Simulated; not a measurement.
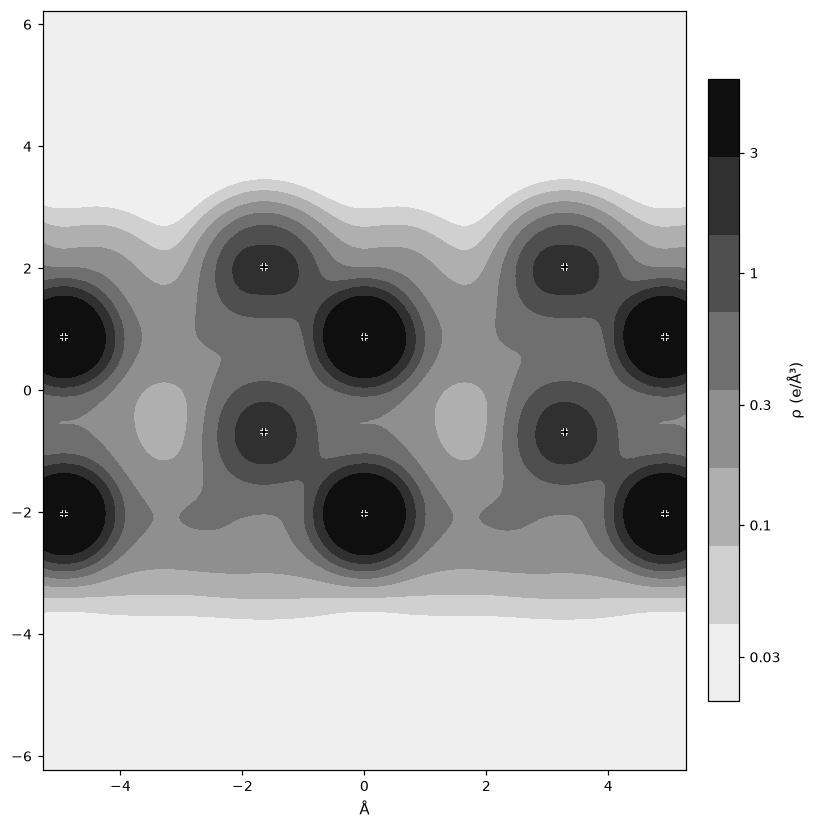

The valence pseudo-density on a plane through atoms (crosses mark nuclei in the plane).

Theory: DFT PBE, scalar-relativistic, plane waves, PAW.

Candidates:
A. Al$_{18}$In (slab), a = 5.73 Å, b = 8.59 Å, c = 15.68 Å, α = 90.00°, β = 90.00°, γ = 60.00°. Computed without spin polarisation; PAW files of the earlier set (soft_1).
B. WC (slab), a = 5.69 Å, b = 5.69 Å, c = 16.19 Å, α = 90.00°, β = 90.00°, γ = 120.00°. PAW files of the earlier set (soft_1).

Which system is this?

Answer. Candidate B: WC on the (110) plane of the calculation cell, a cut from vacuum to vacuum, which holds W and C. W–C (2.00 Å): ρ at the midpoint is about 1.1 e/Å³. W–C (2.12 Å): ρ at the midpoint is about 0.8 e/Å³.

Run times: of two timed runs behind this (PBE relaxation; inputs of 16 to 19 atoms), the shorter needed 26 s of wall time and the longer 35 s, on 1 to 2 threads of Arm Neoverse V2. The hosts were shared with other jobs. The program was a development build.
